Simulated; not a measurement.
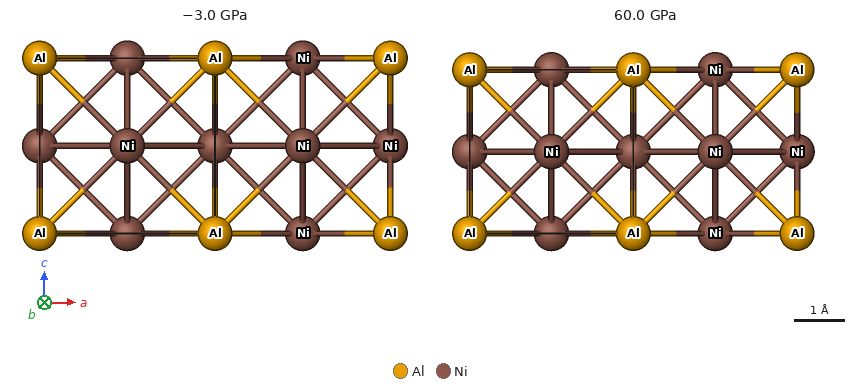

A crystal of AlNi3 (set up in Pm-3m), relaxed (cell and atoms) at several target pressures. The picture shows the first and the last member. A ball-and-stick model of the cell of the calculation, repeated 2 × 1 × 1 with one cell outlined, seen along the b axis.

Computed with an electronic-structure code: DFT PBEsol, scalar-relativistic, plane waves, PAW. (plane-wave cutoff 420 eV; k-point mesh 12 × 12 × 12; occupations gaussian; smearing width 0.1 eV; collinear spin; cell and atoms relaxed; force threshold 0.008 eV/Å)

```tsv
pressure (GPa)	volume (Å³/atom)	a (Å)
−3.0	11.061	3.537
0.0	10.895	3.519
3.0	10.739	3.502
8.0	10.508	3.477
15.0	?	?
30.0	9.723	3.388
60.0	8.997	3.302
```

### Fill in the missing row.

Murnaghan's form V = V₀(1 + B′P/B₀)^(−1/B′), with V₀ = 10.895 Å³ from the row at zero pressure, fits the other rows with B₀ = 206 GPa and B′ = 4.13 (largest miss 0.003 Å³). At 15.0 GPa it gives 10.895 × (1 + 4.13 × 15.0/206)^(−1/4.13) = 10.223 Å³ per atom. The calculation gives 10.223 Å³/atom (a = 3.445 Å). The estimate is right to the digits shown. From the first member to the last: Al–Ni 2.501 → 2.335 Å, Ni–Ni 2.501 → 2.335 Å.

The whole series:

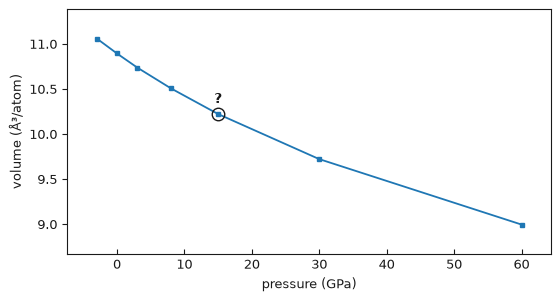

The cells carry a magnetic moment (0.8 to 0.0 μB per cell, summed over the sites, first to last member); only the order that this cell allows was tried.

Time and hardware: 7 of the runs behind this (inputs of 4 atoms) took 52 s to 2.1 min of wall time each (median 91 s), on one thread of Intel Xeon 6975P-C (Granite Rapids) or Intel Xeon Platinum 8259CL (Skylake/Cascade Lake). Of these: PBEsol cell relaxation, 52 s. The hosts were shared, so the times are rough. The program was a development build.
